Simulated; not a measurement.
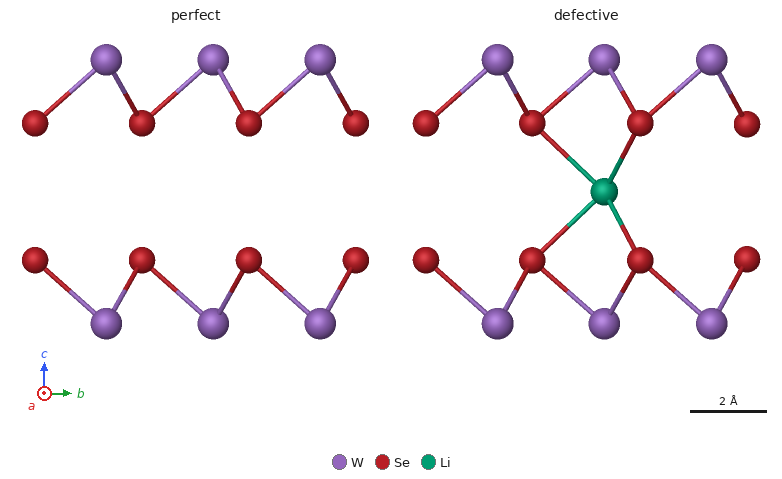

Left: perfect WSe2. Right: the same region with one point defect, after relaxing the atoms in a supercell of 36 sites. Style: ball-and-stick. Shown: the atoms within 5.4 Å of one point, in a slice 5.0 Å thick across the line of sight, along the a axis.

Theory: DFT PBE+D3(BJ), scalar-relativistic, plane waves, PAW. Settings: plane-wave cutoff 420 eV; k-point mesh 2 × 2 × 2; occupations gaussian; smearing width 0.01 eV; mesh shifted by (0.5, 0.5, 0.5); collinear spin. The cell is small and the k-mesh coarse, so the numbers are rough. The axes drawn are those of the host's conventional cell.

> What kind of defect was made?

An extra lithium atom is put between the host's atoms (an interstitial).

The charge state of the cell is 0.

> How does the lattice respond?

The Li atom starts with 6 Se at 2.62 Å around its place and ends with 6 Se at 2.64 Å. Of the host's atoms, a tungsten atom moves furthest from its site, by 0.03 Å. The cell ends without a net magnetic moment.

Wall time of the runs, where recorded: PBE+D3(BJ) single point (36 atoms), 14 s on 4 threads of Intel Xeon 6975P-C (Granite Rapids); PBE+D3(BJ) relaxation (37 atoms), 16 min on 4 threads of Arm Neoverse V1. The times give a sense of scale, and aren't a controlled comparison. The machines were shared, and the program was a development build.
